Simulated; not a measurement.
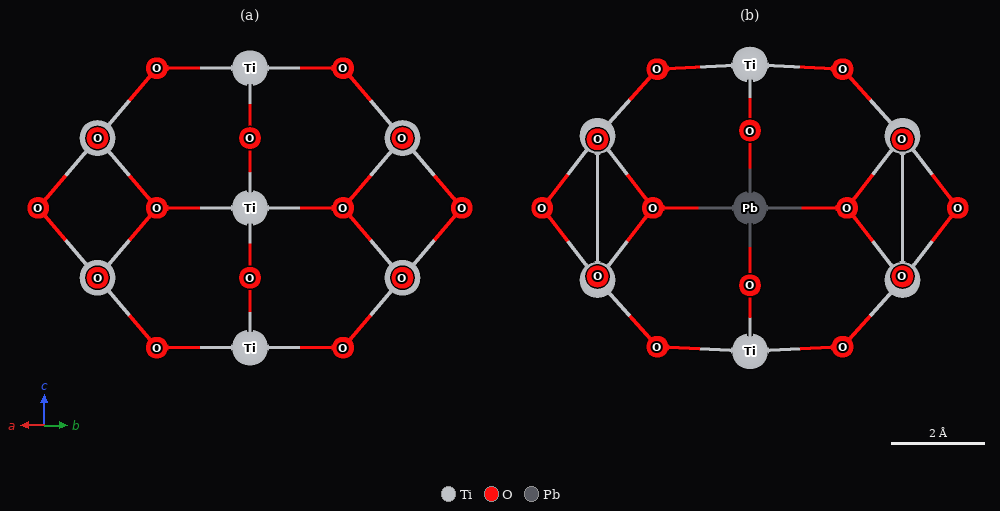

Left: perfect TiO$_{2}$. Right: the same region with one point defect, after relaxing the atoms in a supercell of 24 sites. The picture is a ball-and-stick view of the atoms within 4.6 Å of one point, in a slice 4.2 Å thick across the line of sight, seen along [110].

These are results of DFT PBE+U, scalar-relativistic, plane waves, PAW, not measurements. Settings: plane-wave cutoff 420 eV; k-point mesh 2 × 2 × 2; occupations gaussian; smearing width 0.01 eV; U Ti 4.0 eV; no spin polarisation. The cell is small and the k-mesh coarse, so the numbers are rough. The axes drawn are those of the host's conventional cell.

Question: Which defect is it?

Answer: A titanium atom is replaced by lead.

The charge state of the cell is 0.

Question: How does the lattice respond?

Answer: In the host the Ti atom has 6 O at 1.97 to 2.01 Å; the Pb atom ends with 6 O at 2.09 to 2.15 Å. Of the host's atoms, an oxygen atom moves furthest from its site, by 0.18 Å. Relaxing the atoms from the host's sites lowers the energy by 1.69 eV. At a tolerance of 0.02 Å the relaxed supercell has space group Immm.

Wall time of the runs with 24 atoms in the input, where recorded: PBE+U single point, 4.6 s on 4 threads of Arm Neoverse V1; PBE+U relaxation, 23 s on 4 threads of Intel Xeon at 2.6 GHz (Ice Lake). Each time covers all that its run computed. The machines were shared, and the program was a development build.
